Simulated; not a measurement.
SnSe2: geometry relaxation (part 2 of 2)

The same run, continued: SnSe2 (slab, 3 atoms in the cell); DFT PBE+D3(BJ), scalar-relativistic, plane waves, PAW, no spin polarisation; cutoff 420 eV, 12×12×1 k-mesh, Gaussian smearing of 0.02 eV. The structure derives from an entry of the Crystallography Open Database. It belongs to a series of runs on one base structure; here: strain along x -0.020, atoms relaxed.

Geometry of the input (Å; fractional positions):
```
3.7482  0.0000  0.0000
-1.8741  3.3123  0.0000
0.0000  0.0000  32.3760
Se 0.6667  0.3333  0.4506
Sn 0.0000  0.0000  0.5000
Se 0.3333  0.6667  0.5494
```

### Output, continued
```
--- 2D stress c σ (N/m, compression-positive) ---
        1.358070       0.000000       0.000000
        0.000000       0.284271       0.000000
        0.000000       0.000000       0.000000
  P = ½ c Tr σ = 0.8212 N/m
--- Band table (eV; the first three rows and the last of 43) ---
  k-point 0: bands = ["-52.6246", "-52.6245", "-52.6239", "-52.6238", "-52.6065", "-52.6063", "-52.6038", "-52.6035", "-52.5975", "-52.5973", "-27.0925", "-27.0850", "-27.0450", "-27.0367", "-27.0324", "-19.5238", "-18.2064", "-11.6793", "-7.2263", "-6.3599", "-6.2531", "-5.9780", "-5.8651", "-4.2052", "-2.6895", "-1.2658 (-1.2658°)", "-1.0954", "-0.3792"]
  k-point 1: bands = ["-52.6245", "-52.6245", "-52.6239", "-52.6238", "-52.6065", "-52.6063", "-52.6038", "-52.6035", "-52.5975", "-52.5973", "-27.0950", "-27.0821", "-27.0429", "-27.0368", "-27.0347", "-19.4567", "-18.1584", "-11.6877", "-7.2207", "-6.9976", "-6.4755", "-6.3400", "-5.8098", "-3.8257", "-2.1870", "-1.4848 (-1.4848°)", "-0.9387", "-0.3038"]
  k-point 2: bands = ["-52.6244", "-52.6244", "-52.6239", "-52.6238", "-52.6066", "-52.6064", "-52.6038", "-52.6035", "-52.5974", "-52.5973", "-27.1024", "-27.0746", "-27.0412", "-27.0367", "-27.0362", "-19.2601", "-18.0251", "-11.7498", "-8.1291", "-7.2773", "-6.9282", "-6.8901", "-5.8185", "-3.5624", "-1.9069", "-0.9813 (-0.9813°)", "-0.5764", "-0.1324"]
  k-point 42: bands = ["-52.6245", "-52.6244", "-52.6233", "-52.6233", "-52.6066", "-52.6064", "-52.6039", "-52.6038", "-52.5971", "-52.5971", "-27.1174", "-27.0770", "-27.0536", "-27.0312", "-27.0092", "-18.0207", "-17.4695", "-12.7473", "-9.8512", "-9.3389", "-8.3854", "-7.2213", "-6.5229", "-4.0514", "-1.2207", "-0.5135", "0.2695", "1.5424"]
  ° read free of the cell's end (the report's vacuum.weakly_bound_levels)
--- Relaxed structure (3 steps of the walk, 2 accepted, 0 SCFs on fresh bases) ---
  F+E_penalty+E_count = -16964.12403271 eV   max|allowed force component| = 8.913e-3 eV/Å
  cell:  # Å, volume = 401.9481 Å³
    - [3.7481854918, 0.0, 0.0]
    - [-1.8740927459, 3.3122692387, 0.0]
    - [0.0, 0.0, 32.3760079986]
  atoms:
    - { symbol: Se, position: [0.6671956302146941, 0.33439126042938794, 0.45017148674237606] }
    - { symbol: Sn, position: [-3.1663997818009875e-35, -2.9072665982055333e-35, 0.5] }
    - { symbol: Se, position: [0.3328043697853061, 0.6656087395706122, 0.549828513257624] }
```

### Trajectory as extended XYZ (Å, eV, eV/Å), 3 frames, from step=1 to step=3
```
3
Lattice="3.7482 0.0000 0.0000 -1.8741 3.3123 0.0000 0.0000 0.0000 32.3760" Properties=species:S:1:pos:R:3:forces:R:3 step=1 energy=-16964.12244
Se    1.8741    1.1041   14.5875    0.0000   0.0223  -0.1224
Sn    0.0000    0.0000   16.1880    0.0000   0.0000   0.0000
Se    0.0000    2.2082   17.7886    0.0000  -0.0223   0.1224
3
Lattice="3.7482 0.0000 0.0000 -1.8741 3.3123 0.0000 0.0000 0.0000 32.3760" Properties=species:S:1:pos:R:3:forces:R:3 step=2 energy=-16964.11687 accepted=F
Se    1.8741    1.1098   14.5482    0.0000  -0.0001   0.2635
Sn    0.0000    0.0000   16.1880    0.0000   0.0000   0.0000
Se    0.0000    2.2025   17.8278    0.0000   0.0001  -0.2635
3
Lattice="3.7482 0.0000 0.0000 -1.8741 3.3123 0.0000 0.0000 0.0000 32.3760" Properties=species:S:1:pos:R:3:forces:R:3 step=3 energy=-16964.12403
Se    1.8741    1.1076   14.5748    0.0000   0.0089   0.0053
Sn    0.0000    0.0000   16.1880    0.0000   0.0000   0.0000
Se    0.0000    2.2047   17.8013    0.0000  -0.0089  -0.0053
```

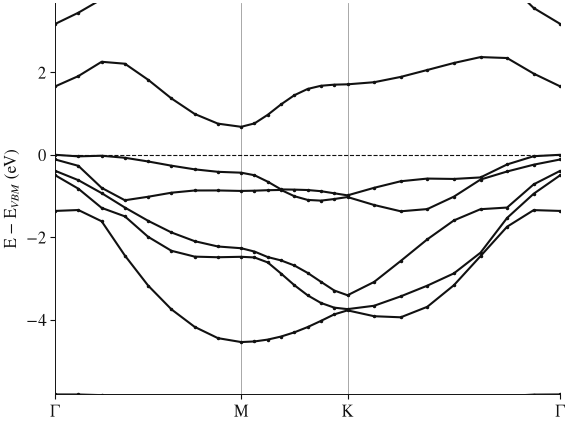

Band structure along Γ–M–K–Γ, with energies from the valence-band top. There is a gap of 0.68 eV on this path, indirect, from Γ to M.

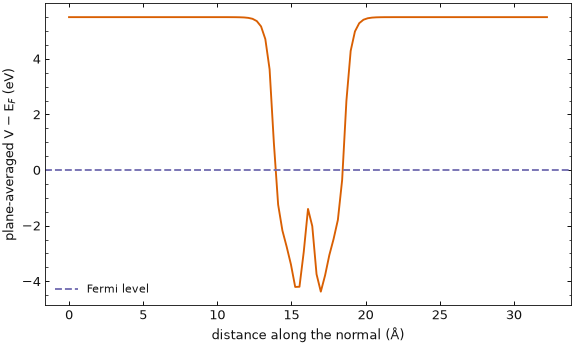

Plane average of the electrostatic potential energy of an electron across the cell, from the Fermi level. The vacuum level lies 5.50 eV above the Fermi level.

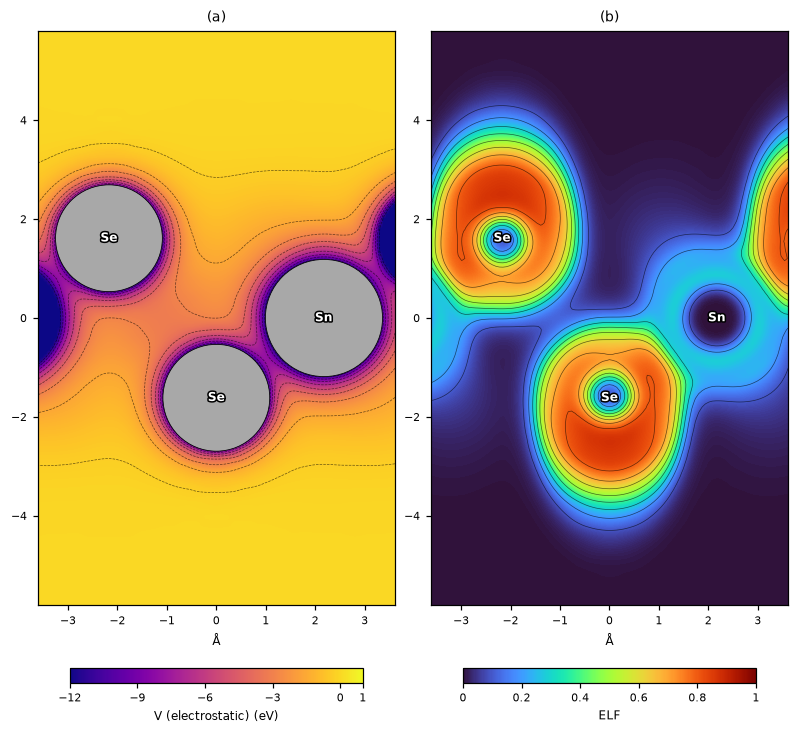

(a) electrostatic potential (local pseudopotential plus Hartree) felt by an electron; (b) electron localisation function on the (110) plane of the calculation cell, a cut from vacuum to vacuum. Grey discs, where drawn, cover atomic cores. Atoms in the plane: Se and Sn. Sn–Se (2.71 Å): the ELF is about 0.60 at the midpoint. In a PAW calculation such maps are meaningful between the atoms, not at the nuclei.

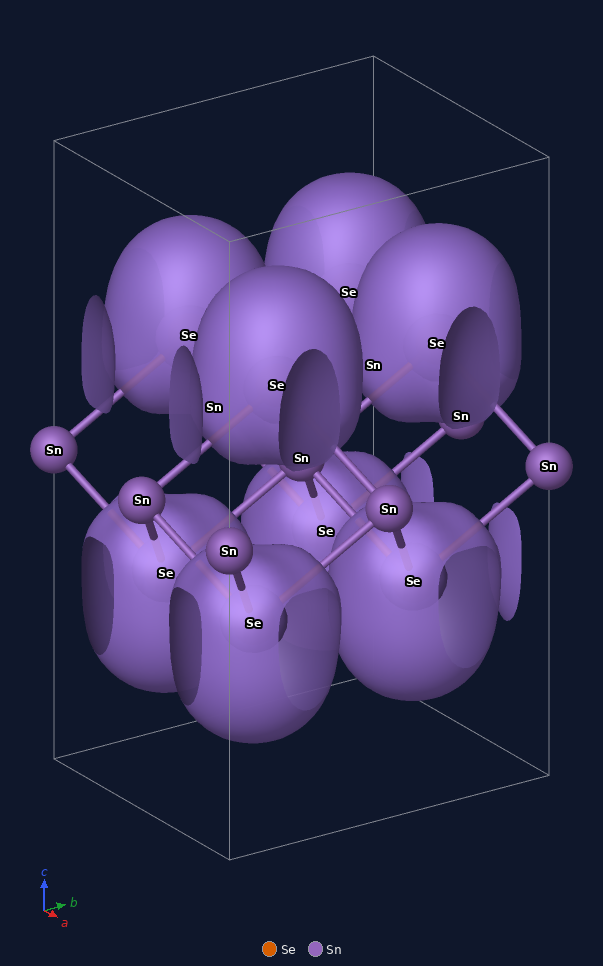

Isosurface of the ELF at 0.6 (purple), seen slightly off an axis. Core shells and regions of very low density are left out. Sticks mark near contacts. Values along some short contacts: Sn–Se (2.71 Å): the ELF is about 0.60 at the midpoint.

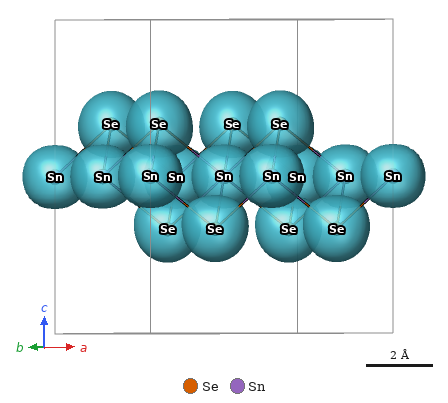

Isosurface of the valence electron density at 0.5 e/Å³ (cyan), seen at an oblique angle. Sticks mark near contacts. At this value the density breaks into separate islands; it holds about 80 % of the electrons treated as valence (semicore included). It is pinched off along the Sn–Se (2.71 Å) contacts. On the grid the lowest density along these lines, outside the cores, is 0.39 e/Å³ (Sn–Se, 2.71 Å).

### Summary

- outcome: converged
- electrons treated: 46
- free energy: −16964.1240 eV
- vacuum level above the Fermi level, top face: 5.50 eV
- vacuum level above the Fermi level, bottom face: 5.50 eV
- Fermi energy: −5.498 eV
- gap on the k-point mesh: 0.62 eV
- gap on the band path: 0.68 eV
- final volume: 401.95 Å³
- vacuum level above the Fermi level (upper face): 5.50 eV
- largest force (length of the vector) at the end: 0.010 eV/Å
- hardware: 2 threads of Intel Xeon @ 2.70GHz, 189 GiB of memory available, shared host
- wall time: 68 s (CPU time 2.2 min)
- peak memory: 0.85 GiB

The program warns: the SCF threshold is looser than advised for the printed stress.
